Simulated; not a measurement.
System: rocksalt NaI, space group Fm-3m, 2 atoms in the primitive cell. The cell is scaled uniformly. LDA, all-electron LAPW, no spin polarisation, no spin-orbit coupling, 7×7×7 k mesh, Fermi-Dirac smearing of 0.05 eV.

At −1.6 GPa the lowest conduction level lies 3.33 eV (Γ) above the valence top at Γ.

Q: How does this level move from −2.2 GPa to −0.7 GPa?

A: Γ rises by 0.31 eV. A straight line through the points has a slope of +204 at Γ (meV per GPa).

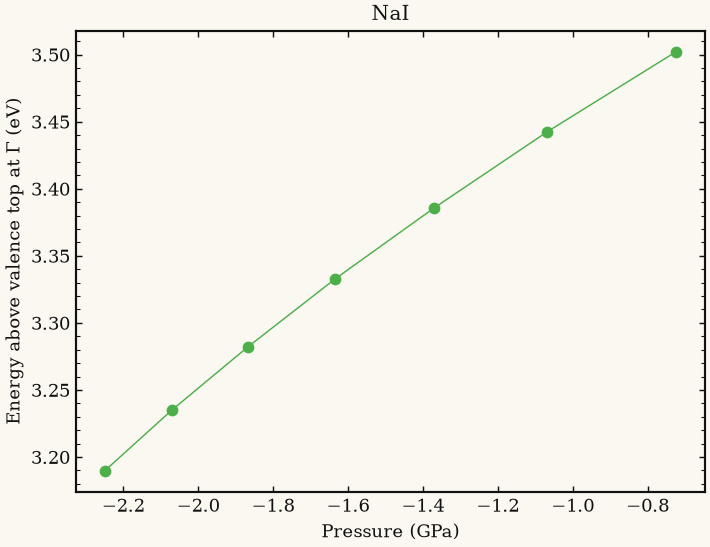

Lowest conduction level at Γ, counted from the valence-band top at Γ.

| pressure | Γ (eV) | volume (Å³/atom) |
| --- | --- | --- |
| −2.2 GPa | 3.19 | 35.93 |
| −2.1 GPa | 3.23 | 35.25 |
| −1.9 GPa | 3.28 | 34.58 |
| −1.6 GPa | 3.33 | 33.90 |
| −1.4 GPa | 3.39 | 33.22 |
| −1.1 GPa | 3.44 | 32.54 |
| −0.7 GPa | 3.50 | 31.87 |

Spin-orbit coupling is left out, which matters for I. LDA, GGA and most meta-GGA functionals understate gaps.

Time and hardware: 7 timed runs behind this (LDA single point; inputs of 2 atoms) took 2.6 to 2.8 s of wall time each (median 2.8 s), on one thread of Arm Neoverse V2. The hosts were shared, and the program was a development build.
